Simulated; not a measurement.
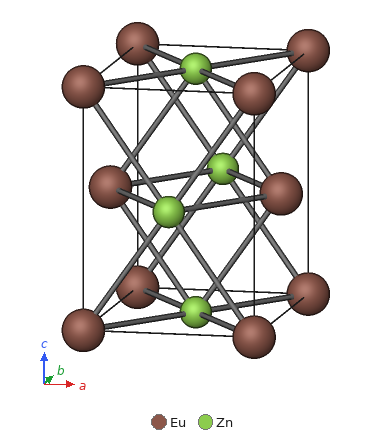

The image is a ball-and-stick drawing of a crystal, viewed slightly off an axis. The parallelepiped is the cell (the run's own, in a reduced setting).

```cif
data_structure
_symmetry_space_group_name_H-M 'P 1'
_symmetry_Int_Tables_number 1
_cell_length_a 3.8235
_cell_length_b 5.4073
_cell_length_c 5.4073
_cell_angle_alpha 90.000
_cell_angle_beta 90.000
_cell_angle_gamma 90.000
_cell_volume 111.80
loop_
_atom_site_label
_atom_site_type_symbol
_atom_site_fract_x
_atom_site_fract_y
_atom_site_fract_z
_atom_site_occupancy
Eu1 Eu 0.00000 0.00000 0.00000 1
Eu2 Eu 0.00000 0.50000 0.50000 1
Zn1 Zn 0.50000 0.00000 0.50000 1
Zn2 Zn 0.50000 0.50000 0.00000 1
```

Electronic-structure method: unnamed code, DFT, PAW plane waves, r2SCAN. Parameters: wavefunction cutoff 500 eV, k-points about 0.27 Å⁻¹ apart, Fermi-Dirac smearing of 0.1 eV, collinear spins.

Which sites are magnetic, and in what arrangement?

In the lowest state found: antiferromagnetic (within this cell). Site moments: 1 Eu +6.9 μB and 1 Eu −6.9 μB. The net spin moment of the whole cell is 0.0 μB.

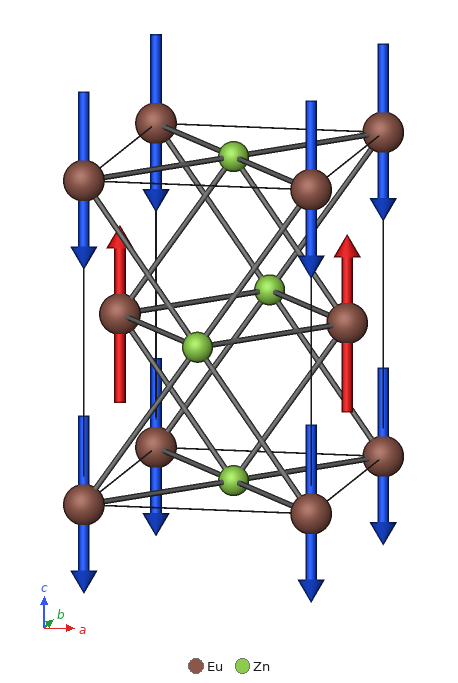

Arrows are the site magnetic moments above 0.25 μB; longer means larger, and red and blue are up and down (without spin-orbit coupling the axis itself is arbitrary).

The model is a structure as deposited in the Crystallography Open Database, scaled to 101.2 % of the listed volume; its atoms and cell weren't optimised. It was run through an electronic-structure code as a DFT input.

Cost: the run behind this (4 atoms in its input) took 2.9 min of wall time on one thread of Intel Xeon 6975P-C (Granite Rapids), with a peak memory of 1.4 GiB. The command was `dft run input.yaml --threads 1 --pin off --max-ram 2560MiB --backend cpu --events-out ev --progress --plain --runs-dir out`. The host was shared with other jobs. The program was a development build.
